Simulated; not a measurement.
Consider Ga$_{7}$FeAs$_{8}$ (cell with a defect).

Input file:

```
crystal:
  lattice:
    - [0.0, 5.7453846542, -5.7453846542]
    - [5.7453846542, 5.7453846542, 0.0]
    - [5.7453846542, 0.0, -5.7453846542]
  atoms:
    - { symbol: Fe, position: [0.4992277934, 0.5013777377, -0.0008113533], spin: 1.0 }
    - { symbol: Ga, position: [0.4983978018, 0.001573208, -0.0011269792] }
    - { symbol: Ga, position: [1.0007264088, 0.4996480063, -0.0009833567] }
    - { symbol: Ga, position: [1.0001053755, 0.0015983287, -0.0008497201] }
    - { symbol: Ga, position: [0.4984987274, 0.4996195027, 0.5005284184] }
    - { symbol: Ga, position: [0.4984244739, 0.0021816249, 0.5004530122] }
    - { symbol: Ga, position: [1.0002987903, 0.4995393792, 0.5012152907] }
    - { symbol: Ga, position: [0.9996397106, 0.0006457823, 0.4997773537] }
    - { symbol: As, position: [0.3789419032, 0.3807755331, 0.3601646668] }
    - { symbol: As, position: [0.3746411406, 0.875613286, 0.3747833327] }
    - { symbol: As, position: [0.8744396599, 0.3756446982, 0.3749552416] }
    - { symbol: As, position: [0.8743968875, 0.8756259819, 0.3750051798] }
    - { symbol: As, position: [0.3791287963, 0.3803025278, 0.8794418665] }
    - { symbol: As, position: [0.3788492482, 0.8623941638, 0.8791045456] }
    - { symbol: As, position: [0.8597186581, 0.3807119886, 0.8799931912] }
    - { symbol: As, position: [0.8743994761, 0.875664863, 0.8748910476] }
  host:
    lattice:
      - [0.0, 2.8726923271, 2.8726923271]
      - [2.8726923271, 0.0, 2.8726923271]
      - [2.8726923271, 2.8726923271, 0.0]
    atoms:
      - { symbol: Ga, position: [0.0, 0.0, 0.0] }
      - { symbol: As, position: [0.25, 0.25, 0.25] }
basis:
  ecutwfc: 420
  xc_grid: 2
kpoints:
  mp_grid: { grid: [3, 3, 3], shift: [0.0, 0.0, 0.0] }
hamiltonian:
  xc: pbe
scf:
  occupations: { method: gaussian, width: 0.02 }
output:
  forces: true
  stress: false
  eigenvalues: true
  populations: true
  charged_corrections: { defect_position: [0.5, 0.5, 0.0] }
  write_density: true
  write_potential: true
  elf: true
  volumetric_format: npy
magnetization:
  spin_polarized: true
relax:
  adjacent_minimum: "off"
  f_tol: 0.025
  max_steps: 45
```

Command:

```sh
dft run input.yaml --threads 2 --pin off --max-ram 5120MiB --backend cpu --events-out ev --progress --plain --runs-dir out
```

The fields are those of the relaxed geometry.

Spin-polarised.

The calculation used an electronic-structure code, DFT PBE, scalar-relativistic, plane waves, PAW.

> Predict the valence pseudo-density, electron localisation function and spin density between the atoms.

Fe–As (2.39 Å): ρ at the midpoint is about 0.52 e/Å³; the ELF peaks at about 0.75 between the atoms.
Ga–As (2.51 Å): ρ is about 0.44 e/Å³ halfway; the ELF peaks at about 0.75 between the atoms.
The largest spin moments sit on Fe: +2.5 μB in one cell of 16 atoms: a single local moment. The cell of the calculation (16 atoms) carries 2.7 μB of net spin moment.

> Does the calculation make it a metal, or give it a gap?

It is gapless in this calculation (a metal or semimetal).

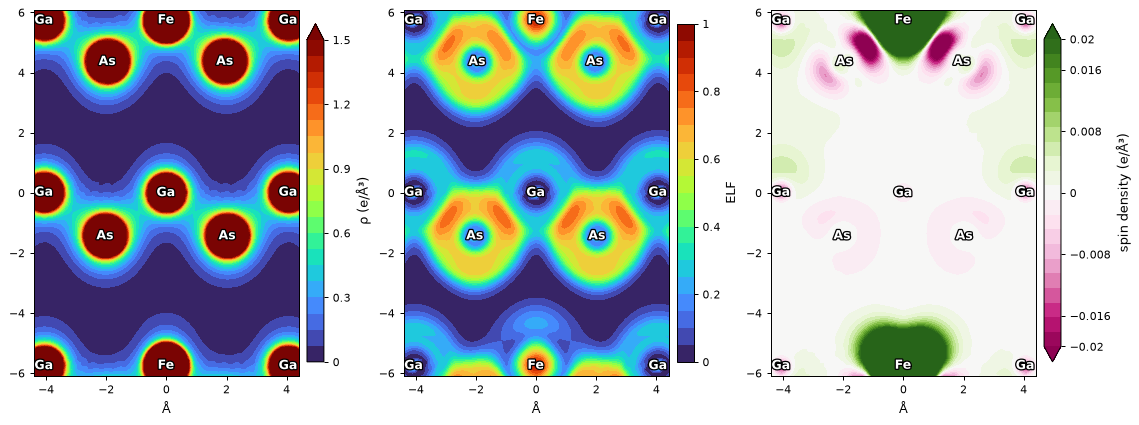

Computed valence pseudo-density, electron localisation function and spin density on the (011̄) plane of the calculation cell, in this order. 

Time and hardware: the PBE relaxation behind this (16 atoms in its input) took 38 min on 2 threads of Intel Xeon at 2.7 GHz, with a peak memory of 3.5 GiB. The machine was shared with other jobs. The program was a development build.
